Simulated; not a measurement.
**Si₅O₁₂ (charge +2): nudged elastic band (part 2 of 2)**

Continued. System: Si₅O₁₂ (defect cell, 17 atoms in the cell, total charge +2). Method: DFT PBE, scalar-relativistic, plane waves, PAW, PAW set soft_1, no spin polarisation; cutoff 420 eV, 2×2×2 k-mesh, Fermi–Dirac smearing of 0.02 eV. The structure derives from a Materials Project entry. The run did not end well. One setting was made poor on purpose. It belongs to a series of runs on one base structure; here: band between the two ends.

Geometry of the input (Å; fractional positions):
```
7.3006  0.0000  0.0000
-3.6503  6.3225  0.0000
0.0000  0.0000  7.0051
Si 0.5354  0.7692  0.4249
Si 0.4703  0.2338  0.9151
Si 0.2279  0.4654  0.7451
Si 0.7687  0.2329  0.5773
Si 0.7649  0.5365  0.2497
O  0.6159  0.3924  0.0829
O  -0.0026  0.6774  0.1584
O  0.7723  0.3931  0.4112
O  0.6789  0.6743  0.3320
O  0.3186  0.3138  0.8378
O  0.6132  0.2234  0.7549
O  0.2254  0.6129  0.9228
O  0.3118  -0.0011  0.0003
O  0.0035  0.3214  0.6706
O  0.3840  0.7754  0.2485
O  0.3902  0.6051  0.5814
O  0.6862  0.0033  0.5056
```

### What the program printed, continued
```
NEB iter  15: max|band force component| = 1.971e0 eV/Å  barrier→ = 0.0000 eV  barrier← = 0.3453 eV  Δτ_max = 0.1033 Å  (66 SCF iters)
NEB image 1
NEB image 2
NEB image 3
NEB iter  16: max|band force component| = 1.792e0 eV/Å  barrier→ = 0.0000 eV  barrier← = 0.3453 eV  Δτ_max = 0.1021 Å  (64 SCF iters)
NEB image 1
NEB image 2
NEB image 3
NEB iter  17: max|band force component| = 1.083e0 eV/Å  barrier→ = 0.0000 eV  barrier← = 0.3453 eV  Δτ_max = 0.2000 Å  (66 SCF iters)
NEB image 1
NEB image 2
NEB image 3
NEB iter  18: max|band force component| = 1.699e0 eV/Å  barrier→ = 0.0000 eV  barrier← = 0.3453 eV  Δτ_max = 0.1010 Å  (56 SCF iters)
NEB image 1
preconditioner: auto → Resta (q_TF=auto, 2.205 Å⁻¹)  ε∞=2.8  [insulator: Δε(μ)=0.148 eV  Ē_g=14.466 eV  σ=0.020 eV  W_gap=0.95  n_scr=70 (ndim 8)  ℏωp=19.6 eV  f_vac=0.368  D(μ)=1.27/eV (n_scr^D=0)  ε∞_Penn≈2.8  vacuum switching on, ρ_ref=1.5e-2 e/Å³]
preconditioner: auto → LDOS  [metal: Δε(μ)=0.021 eV  Ē_g=14.506 eV  σ=0.020 eV  W_gap=0.25  n_scr=70 (ndim 8)  ℏωp=19.6 eV  f_vac=0.368  D(μ)=24.04/eV (n_scr^D=254)  β→1.0]
  greatest PAW one-centre occupation: 0.884 electrons in one spin orbital (limit 2), on the O atom at site 6 (counted from 0), in its partial waves of l = 0
NEB image 2
preconditioner: auto → LDOS  [metal: Δε(μ)=0.021 eV  Ē_g=15.280 eV  σ=0.020 eV  W_gap=0.25  n_scr=70 (ndim 8)  ℏωp=19.6 eV  f_vac=0.380  D(μ)=19.09/eV (n_scr^D=198)  β→1.0]
  greatest PAW one-centre occupation: 0.883 electrons in one spin orbital (limit 2), on the O atom at site 6 (counted from 0), in its partial waves of l = 0
NEB image 3
preconditioner: auto → LDOS  [insulator: Δε(μ)=0.063 eV  Ē_g=14.474 eV  σ=0.020 eV  W_gap=0.64  n_scr=70 (ndim 8)  ℏωp=19.4 eV  f_vac=0.360  D(μ)=14.16/eV (n_scr^D=132)  ε∞_Penn≈2.8  β→1.0]
[...]
SCF iter  21: F=—  HF=-9991.010557 eV  |F-HF|=—  |Δ(HF+E_count)|=   1.22e-7  Δρ=2.14e-5  dr2=1.24e-6  ethr=2.98e-9  ⟨swp⟩=1.0  Hψ=435  notcnv=0  defer=56
SCF iter  22: F=—  HF=-9991.010557 eV  |F-HF|=—  |Δ(HF+E_count)|=   3.77e-8  Δρ=1.09e-5  dr2=3.49e-7  ethr=1.38e-9  ⟨swp⟩=1.0  Hψ=435  notcnv=0  defer=56
SCF iter  23: F=—  HF=-9991.010557 eV  |F-HF|=—  |Δ(HF+E_count)|=   2.07e-8  Δρ=8.14e-6  dr2=2.12e-7  ethr=3.88e-10  ⟨swp⟩=1.4  Hψ=442  notcnv=0  defer=56
SCF iter  24: F=—  HF=-9991.010557 eV  |F-HF|=—  |Δ(HF+E_count)|=   1.08e-8  Δρ=6.55e-6  dr2=1.21e-7  ethr=2.36e-10  ⟨swp⟩=1.0  Hψ=435  notcnv=0  defer=56
SCF iter  25: F=-9991.010557 eV  HF=-9991.010557 eV  |F-HF|=5.40e-8  |Δ(HF+E_count)|=   4.91e-9  Δρ=4.79e-6  dr2=7.11e-8  ethr=1.11e-10  ⟨swp⟩=4.0  Hψ=1523  notcnv=0
SCF 59 converged in 25 iterations: F = -9991.010557 eV  dr2 = 7.11e-8
NEB iter  19: max|band force component| = 2.090e0 eV/Å  barrier→ = 0.0000 eV  barrier← = 0.3453 eV  Δτ_max = 0.2000 Å  (60 SCF iters)
```

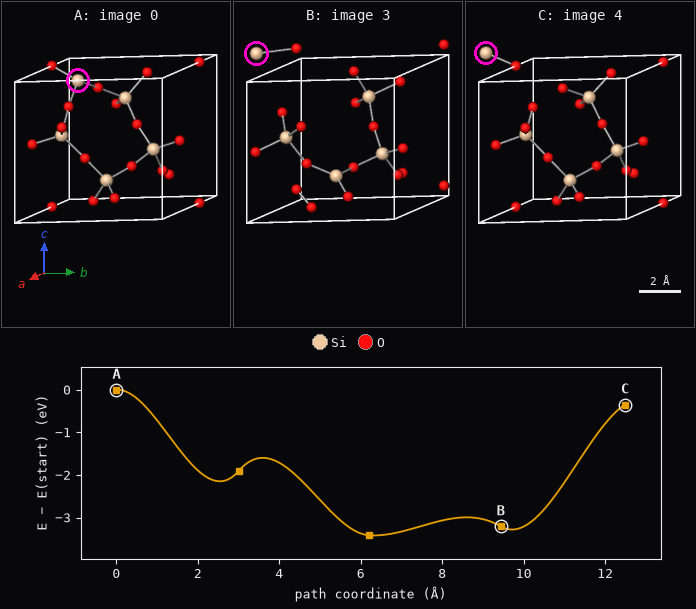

**Figure 1.** Images of the last band (counted from 0; ball-and-stick, simulation cell, seen slightly off an axis), with the moving atom and its periodic copies ringed, above the energy along the path; the line is a cubic interpolation that uses the forces. No image lies above both ends; the end is 0.345 eV below the start. The path is 12.48 Å long, and Si2 moves most (3.18 Å). The band had not converged after 19 iterations. The end points carry forces over 0.1 eV/Å, so they aren't fully relaxed minima and the barriers are approximate.

```
Step failed. What follows is not a result of the run: it is the report of the last solve that finished, which converged after 25 SCF iterations.
Free energy (F): -9991.010557 eV
Harris-Foulkes:  -9991.010557 eV  (|F-HF|=5.40e-8)
Internal energy: -9990.976986 eV  (E = F + TS)
E sigma→0 (E₀):  -9990.993771 eV
Entropy (-TS):   -0.033571 eV (-1.975 meV/atom)
Fermi energy:    -1.084636 eV
--- Per-component energies (eV) ---
  E_band       = -778.283442
  E_kinetic    = 2217.984646
  E_local      = -8152.187955  (includes V_loc(G=0)·N_el)
  E_nonlocal   = 730.583486
  E_hartree    = 3127.657134
  E_xc         = -1116.796642
  E_vxc        = -1302.624141  (∫ρ·V_xc dr)
  E_paw        = -4509.815543  (= ΣΔE_a)
  E_vpaw       = -527.363285  (= ΣTr[D̂ρ^β])
  E_aug_tail   = 0.009452  (compensation charges beyond the density's cutoff)
  E_ewald      = -2288.411563
  E_smearing   = -0.033571  (= −TS)
  E_closure    = 0.000000  (closes the sum)
  E_deformation_potential = 15.098949  (in the stress; not in F)
  Σ components = -9991.010557   (vs F -9991.010557, Δ=0.00e0)
--- Forces (eV/Å), atoms counted from 1 ---
  atom   1  Si    -0.06934009     0.12548925    -0.08998412
  atom   2  Si    -0.31208383    -0.16397373     0.18962348
  atom   3  Si     0.16093982     0.06312953    -0.18553900
  atom   4  Si    -0.10175919     0.41597059    -0.27695827
  atom   5  Si    -0.03191878     0.16410462     0.21924227
  atom   6  O     -0.32968220     0.43756304    -0.62067267
  atom   7  O      0.38949172    -0.01994988     0.11383352
  atom   8  O      0.12084241     0.02868006     0.16690156
  atom   9  O      0.06494079     0.61122655    -0.11166119
  atom  10  O      0.14210836    -0.39503956    -0.24855974
  atom  11  O     -0.10433290     0.34187079     0.19877663
  atom  12  O      0.05219972    -0.67046440     0.29208392
  atom  13  O     -0.13761772    -0.20457563    -0.18227970
  atom  14  O      0.18244222    -0.29747953     0.01488980
  atom  15  O      0.06438908    -0.26116134     0.03176762
  atom  16  O      0.04601118    -0.14948505     0.24705963
  atom  17  O     -0.13650026    -0.02567504     0.24120815
  max |Σ_I F_I| component: 2.68e-4 eV/Å
--- Band table (eV; the first three rows and the last of 8) ---
  k-point 0: bands = ["-27.2748", "-20.8085", "-20.0981", "-19.8997", "-19.7166", "-19.4011", "-19.0858", "-18.8419", "-18.6217", "-17.2945", "-17.1942", "-15.4591", "-10.1868", "-9.8099", "-8.9120", "-8.6887", "-8.2093", "-7.8391", "-7.7121", "-7.3096", "-6.6665", "-6.5580", "-6.4470", "-4.9212", "-4.7229", "-4.5844", "-4.3140", "-4.1915", "-4.0042", "-3.8859", "-3.6939", "-3.4733", "-3.3616", "-3.2454", "-3.0226", "-2.8570", "-2.6263", "-2.4098", "-2.3123", "-2.2094", "-1.9429", "-1.4715", "-1.3782", "-1.3072", "-1.1199", "-1.0762", "-0.6978", "3.1050", "4.4298", "5.4095", "6.1089", "6.3592", "7.2242", "7.5282", "7.7958", "7.9840", "8.1869", "8.2950", "8.6613", "8.9333", "9.0633", "9.2686"]
  k-point 1: bands = ["-27.2748", "-20.7750", "-20.2114", "-19.8361", "-19.5958", "-19.5666", "-19.0068", "-18.8694", "-18.6084", "-17.2945", "-17.1947", "-15.4578", "-10.1792", "-9.8950", "-8.9587", "-8.6559", "-8.0380", "-7.8298", "-7.6861", "-7.3289", "-6.6886", "-6.6020", "-6.4693", "-4.9549", "-4.8496", "-4.4155", "-4.2716", "-4.0775", "-4.0600", "-3.8605", "-3.7441", "-3.6566", "-3.4790", "-3.1433", "-2.9197", "-2.7796", "-2.7318", "-2.4097", "-2.3758", "-2.1521", "-1.9661", "-1.4265", "-1.3937", "-1.3288", "-1.1168", "-1.0590", "-0.7000", "3.4106", "4.4129", "5.2841", "5.9760", "6.1583", "7.3389", "7.3799", "7.7785", "8.0020", "8.4300", "8.5526", "8.6412", "8.8125", "8.9545", "9.0989"]
  k-point 2: bands = ["-27.2747", "-20.7707", "-20.0916", "-19.9804", "-19.7831", "-19.3445", "-19.0119", "-18.9354", "-18.5452", "-17.2581", "-17.2170", "-15.4716", "-10.3183", "-9.9594", "-8.7209", "-8.4235", "-8.3158", "-7.8061", "-7.6508", "-7.3185", "-6.7052", "-6.6656", "-6.4240", "-4.9612", "-4.6862", "-4.5378", "-4.3614", "-4.1385", "-4.1093", "-3.8159", "-3.6771", "-3.5900", "-3.4077", "-3.1325", "-3.0478", "-2.9465", "-2.6565", "-2.3804", "-2.2689", "-2.2097", "-1.9583", "-1.5693", "-1.3538", "-1.2476", "-1.1177", "-1.0585", "-0.6698", "3.3142", "4.4214", "5.3835", "6.1660", "6.2909", "6.9815", "7.4972", "7.6706", "8.0252", "8.1441", "8.4056", "8.5480", "8.7601", "8.9488", "9.1352"]
  k-point 7: bands = ["-27.2747", "-20.6794", "-20.2841", "-20.0639", "-19.5977", "-19.3693", "-18.9460", "-18.8732", "-18.6431", "-17.2941", "-17.1828", "-15.4787", "-10.6005", "-9.3380", "-9.0405", "-8.6335", "-7.9558", "-7.7916", "-7.6609", "-7.4299", "-6.8777", "-6.5621", "-6.3813", "-4.9940", "-4.9160", "-4.3933", "-4.3147", "-4.1218", "-4.0315", "-3.8740", "-3.7078", "-3.6652", "-3.4919", "-3.1615", "-3.0376", "-2.7452", "-2.7020", "-2.3383", "-2.2384", "-2.1993", "-1.9233", "-1.6630", "-1.3350", "-1.2889", "-1.1003", "-1.0269", "-0.6730", "3.6566", "4.4217", "5.3374", "5.9223", "6.2448", "6.9804", "7.4560", "7.5359", "7.7595", "8.1096", "8.3734", "8.5465", "8.7602", "9.0470", "9.2828"]
End of that report.
this run last wrote the band of iteration 19 to [file]
Error: NEB band did not converge after 19 iterations: max|band force component| = 2.09e0 eV/Å (threshold 5.0e-2); raise `neb.max_iterations` in a new run, which can start from the last band evaluated (`neb.initial_path`, with `crystal.atoms` and `neb.final_atoms` set to its first and last images), add images, or start from endpoints closer to local minima. Where this run's directory can be resumed (`checkpoint.write`), a resume goes on for up to `neb.max_iterations` more; to start a new run from the last band, take its images' positions from the `neb_iteration` event of iteration 19 (`data.images[].positions_ang`), in the event stream of the run that computed that iteration (not this run's, if it was resumed behind it). With `checkpoint.write`, `steps/00-neb/state/checkpoint.json` in the run directory holds the last saved band, under `neb.evaluated.images[].positions_ang` (a band under a hybrid functional on support functions is neither saved nor resumed: `neb.initial_path` says where its path is): check the last entry of `neb.iterations` there, which is earlier than 19 if that iteration was not saved or its write failed. If the band's step has no `state` directory and holds `state.next`, a write was cut short, and the file is under `state.next` instead (behind a loss of power it can be under `state.prev`)
this run wrote the band of iteration 19 to [file] as well, whether or not its events were kept: a new run's `neb.initial_path` can list its `images[].positions_ang`
a run's events are kept only if it was started with --events-out <file>, and are in that file
```

### The last band as extended XYZ (Å, eV, eV/Å)
```
17
Lattice="7.3006 0.0000 0.0000 -3.6503 6.3225 0.0000 0.0000 0.0000 7.0051" Properties=species:S:1:pos:R:3:forces:R:3 image=0 energy=-9987.80423
Si    1.1007    4.8632    2.9766    0.9194   0.3659  -1.5812
Si    2.5800    1.4779    6.4104    0.0818   0.4001   1.0479
Si   -0.0349    2.9428    5.2194    2.6036   0.2424   1.8298
Si    4.7618    1.4726    4.0444   -0.8101   2.1783   1.2885
Si    3.6258    3.3921    1.7491    0.8914  -0.7747  -0.7503
O     3.0641    2.4806    0.5810   -0.3765  -0.8201  -1.0099
O    -2.4914    4.2826    1.1096    1.5072   1.0157  -0.8499
O     4.2036    2.4852    2.8802    1.2964  -1.8320   2.3163
O     2.4947    4.2633    2.3256   -2.8248   2.3791   1.3707
O     1.1805    1.9840    5.8692   -1.9996   1.0946  -0.8807
O     3.6608    1.4126    5.2884    1.7811   0.0562  -2.1031
O    -0.5917    3.8753    6.4646   -0.2578   0.7062   0.7752
O     2.2801   -0.0070    0.0020    0.0523  -1.2995   0.6520
O    -1.1475    2.0319    4.6978   -2.6576  -1.8084  -1.3439
O    -0.0268    4.9023    1.7411   -0.4168   0.0113  -0.4370
O     0.6399    3.8256    4.0728   -0.1346  -0.2110   0.4620
O     4.9978    0.0208    3.5416    0.3446  -1.7039  -0.7864
17
Lattice="7.3006 0.0000 0.0000 -3.6503 6.3225 0.0000 0.0000 0.0000 7.0051" Properties=species:S:1:pos:R:3:forces:R:3 image=1 energy=-9989.70947
Si    1.1794    4.9988    2.8675   -0.1940   0.1589   0.3761
Si    2.4092    1.1845    6.2232    0.1079   1.3885  -0.0359
Si    0.0034    3.3995    5.4041    0.3150  -0.7206  -0.4028
Si    5.0013    1.4575    4.3666   -0.3442   0.0242  -0.1594
Si    3.4419    2.8677    2.0543    0.2246   0.2375  -0.8012
O     3.1906    1.6140    0.7850   -0.3082   0.2289   0.2163
O    -3.3079    2.8804    0.4572   -0.0090   0.3827   0.4630
O     4.4504    2.4374    3.1716    0.1026   0.0812  -0.0832
O     2.2830    3.8424    2.4900   -0.0237   0.0944  -0.1091
O     1.3361    2.4613    5.9407   -0.0581  -0.4262  -0.0348
O     3.6909    1.0934    5.2727   -0.0776   0.3432  -0.0905
O    -0.2076    4.9486    6.4176   -1.3029   0.7043   0.3629
O     1.9194   -0.3949   -0.4556    1.2710  -1.8757  -0.4521
O    -1.1751    2.2946    5.2055   -0.1168  -0.0431  -0.0661
O     0.4548    5.5794    1.4820    0.0138  -0.1532   0.3721
O     0.2037    4.2554    4.0066    0.3148  -0.2555   0.3779
O     5.4248    0.0556    3.5732    0.0844  -0.1699   0.0668
17
Lattice="7.3006 0.0000 0.0000 -3.6503 6.3225 0.0000 0.0000 0.0000 7.0051" Properties=species:S:1:pos:R:3:forces:R:3 image=2 energy=-9991.22112
Si    1.0460    5.0301    2.6021    0.2889   0.1992   0.2044
Si    3.4843   -0.4169    6.7509    0.2590   0.4107   0.4779
Si   -0.2163    3.3783    5.0203    0.4083   0.0725  -0.1046
Si    4.8055    1.2329    4.3975    0.0029   0.0671  -0.2241
Si    3.4472    3.0067    2.1125    0.1195   0.0160   0.0552
O     3.0634    1.6154    1.0717   -0.2609  -0.6999   0.0036
O    -2.8058    3.3252    0.9270   -0.0140  -0.2334  -0.1110
O     3.8374    2.1866    3.4316   -0.2290   0.0414   0.4096
O     2.3076    4.0778    2.2564    0.0369   0.0888  -0.1456
O     1.1002    2.7540    5.7901    0.0999   0.1136  -0.2520
O     4.2216    0.6347    5.8011   -0.0717   0.1502  -0.3193
O    -0.7121    4.6280    5.9711   -0.4713  -0.0664   0.1794
O     2.2339    0.9313    0.3454    0.2923   0.4399   0.1462
O    -1.3048    2.2214    4.8379    0.0465   0.0354  -0.0940
O     0.4218    5.6181    1.2157   -0.2457  -0.6117  -0.1939
O     0.1670    4.0377    3.5633   -0.4155   0.0023  -0.0985
O     5.2020   -0.0165    3.4559    0.1540  -0.0256   0.0666
17
Lattice="7.3006 0.0000 0.0000 -3.6503 6.3225 0.0000 0.0000 0.0000 7.0051" Properties=species:S:1:pos:R:3:forces:R:3 image=3 energy=-9991.01056
Si    1.2772    4.7794    2.7811   -0.0693   0.1255  -0.0900
Si    2.6163   -1.3178    7.5869   -0.3121  -0.1640   0.1896
Si   -0.2475    3.4674    5.2870    0.1609   0.0631  -0.1855
Si    5.0924    1.2108    3.9761   -0.1018   0.4160  -0.2770
Si    3.9381    3.3861    2.0176   -0.0319   0.1641   0.2192
O     2.3839    1.4857    0.0846   -0.3297   0.4376  -0.6207
O    -2.4313    4.3818    1.2008    0.3895  -0.0199   0.1138
O     4.4789    2.0515    2.6366    0.1208   0.0287   0.1669
O     2.4101    3.6990    2.2212    0.0649   0.6112  -0.1117
O     0.5757    3.0067    6.6494    0.1421  -0.3950  -0.2486
O     3.9983    0.5744    5.0048   -0.1043   0.3419   0.1988
O    -0.9923    4.8300    5.9917    0.0522  -0.6705   0.2921
O     2.1256    0.5891    0.8765   -0.1376  -0.2046  -0.1823
O    -1.3211    2.3549    4.7339    0.1824  -0.2975   0.0149
O     0.2011    5.1665    1.5751    0.0644  -0.2612   0.0318
O     0.5004    4.0101    3.9550    0.0460  -0.1495   0.2471
O     5.6936   -0.1615    3.2605   -0.1365  -0.0257   0.2412
17
Lattice="7.3006 0.0000 0.0000 -3.6503 6.3225 0.0000 0.0000 0.0000 7.0051" Properties=species:S:1:pos:R:3:forces:R:3 image=4 energy=-9988.14952
Si    1.0980    4.8489    2.9188    0.0065   0.0038   0.0000
Si    2.5523   -1.4736    7.5889    0.4487  -0.8004   0.6301
Si    0.0000    2.9472    5.2538   -0.4695   0.7894  -0.6303
Si    4.7482    1.4736    4.0863    0.8305  -0.4047  -0.7658
Si    3.6503    3.3753    1.7513    0.0650   0.9218   0.7660
O     3.0552    2.4511    0.5838   -0.8240  -1.3959  -1.6905
O    -2.4928    4.3176    1.1675   -0.0385   0.0984   0.0068
O     4.2454    2.4511    2.9188    0.0740   0.0427   0.0000
O     2.4928    4.3176    2.3350    0.0627   0.0821  -0.0960
O     1.1575    2.0049    5.8376    1.5657  -1.0497   0.8387
O     3.6503    1.4204    5.2538   -1.6207  -0.0156   1.6903
O    -0.5951    3.8714    6.4214    0.0127   0.0072   0.0000
O     2.3150    0.0000    0.0000   -0.1261   1.8800  -0.8384
O    -1.1575    2.0049    4.6701    0.0661  -0.0825  -0.0068
O     0.0000    4.9021    1.7513   -0.1113   0.0132  -0.0629
O     0.5951    3.8714    4.0863   -0.0442  -0.1031   0.0629
O     4.9855    0.0000    3.5026    0.1024   0.0133   0.0960
```

### Outcome

```tsv
quantity	value
outcome	not converged
highest image above the start (band not converged)	0.000 eV
highest image above the end	0.345 eV
hardware	1 thread of Arm Neoverse V2, 24 GiB of memory available, shared host
wall time	15 min
peak memory	0.74 GiB
```

### What went wrong

The run did not converge: “NEB band did not converge after 19 iterations: max|band force component| = 2.09e0 eV/Å (threshold 5.0e-2); raise `neb.max_iterations` in a new run, which can start from the last band evaluated (`neb.initial_path`, with `crystal.atoms` and `neb.final_atoms` set to its first and last images), add images, or start from endpoints closer to local minima …” Its last values aren't those of a finished run. A deliberately poor setting: raw ends.
